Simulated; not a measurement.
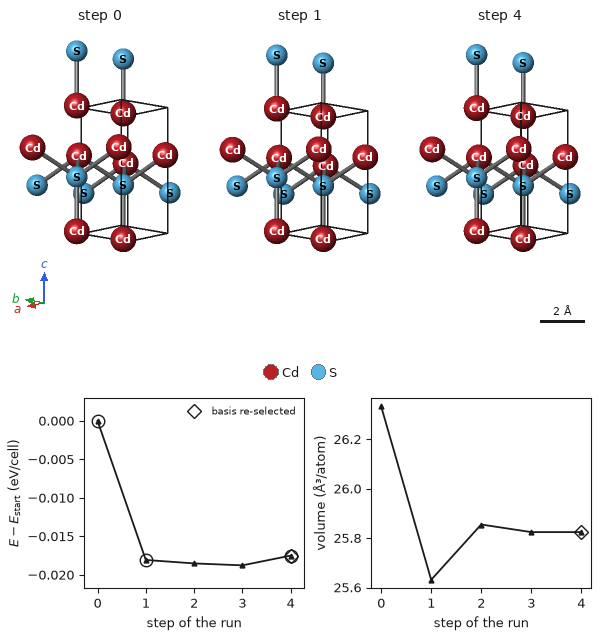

Frames of a relaxation of a crystal of Cd2S (set up in P3m1), marked on the history of the run. Style: ball-and-stick. Shown: the cell of the calculation, repeated 1 × 2 × 1 with one cell outlined, from a free direction.

The run lets cell and atoms move.

Computed with Kohn-Sham DFT of a periodic cell, PBE0, built-in PAW.

The input:
```yaml
crystal:
  lattice:
    - [3.962670049, 0.0, 0.0]
    - [-1.9813350245, 3.4317729293, 0.0]
    - [0.0, 0.0, 5.809192]
  atoms:
    - { symbol: Cd, position: [0.3333333333, 0.6666666667, 0.932717] }
    - { symbol: Cd, position: [0.6666666667, 0.3333333333, 0.578735] }
    - { symbol: S, position: [0.3333333333, 0.6666666667, 0.365705] }
hamiltonian:
  xc: pbe0
  pseudopotentials: { kind: paw }
kpoints:
  mp_grid: { grid: [4, 4, 2] }
scf:
  occupations: { method: fermi_dirac, width: 0.05 }
output:
  forces: true
  stress: true
  eigenvalues: true
relax:
  f_tol: 0.01
  max_steps: 40
  cell: { stress_tol: 0.05 }
```

Launched with:
```bash
dft run input.yaml --threads 2 --pin off --max-ram 5632MiB --backend cpu --events-out ev --progress --plain --runs-dir out
```

What happens along the run?

Answer. The energy falls by 17.5 meV per cell of the calculation in 3 accepted moves (4 points after the start). Largest force component: 0.24 eV/Å at the start, 0.0089 eV/Å at the end. The pressure goes from −1.43 to −0.01 GPa. At 1 point the geometry stayed and the basis and grid were re-selected for the new cell (energy shift of 1.3 meV per cell of the calculation at most each time). A Cd atom moves most relative to the cell: 0.010 Å along −c. Largest moves by element: Cd 0.010 Å, S 0.009 Å. The volume changes by −1.9 %, with a = b 3.963 → 3.969 Å (+0.2 %), c 5.809 → 5.678 Å (−2.3 %). Some distances before and after: Cd–S 2.515 → 2.466 Å, Cd–S 2.601 → 2.582 Å. The space group stays P3m1 (No. 156). Cost: 4.6 min on 2 threads of Intel(R) Xeon(R) Processor @ 2.50GHz (Skylake/Cascade Lake) (shared host), peak memory 0.82 GiB. Energy changes below include the shifts from bases selected anew. From step 0 to 1: the S atom moves most (0.02 Å), volume −2.7 %, energy −18.1 meV per cell of the calculation. From step 1 to 4: volume +0.8 %, energy +0.6 meV per cell of the calculation.

| step | E − E(0), meV/atom | largest force component, eV/Å | pressure, GPa | volume, Å³/atom | note |
| --- | --- | --- | --- | --- | --- |
| 0 | 0.00 | 0.2403 | -1.43 | 26.333 |  |
| 1 | -6.02 | 0.0957 | 0.41 | 25.631 |  |
| 2 | -6.17 | 0.0367 | -0.02 | 25.855 |  |
| 3 | -6.25 | 0.0090 | -0.01 | 25.824 |  |
| 4 | -5.83 | 0.0089 | -0.01 | 25.824 | same geometry, new basis |
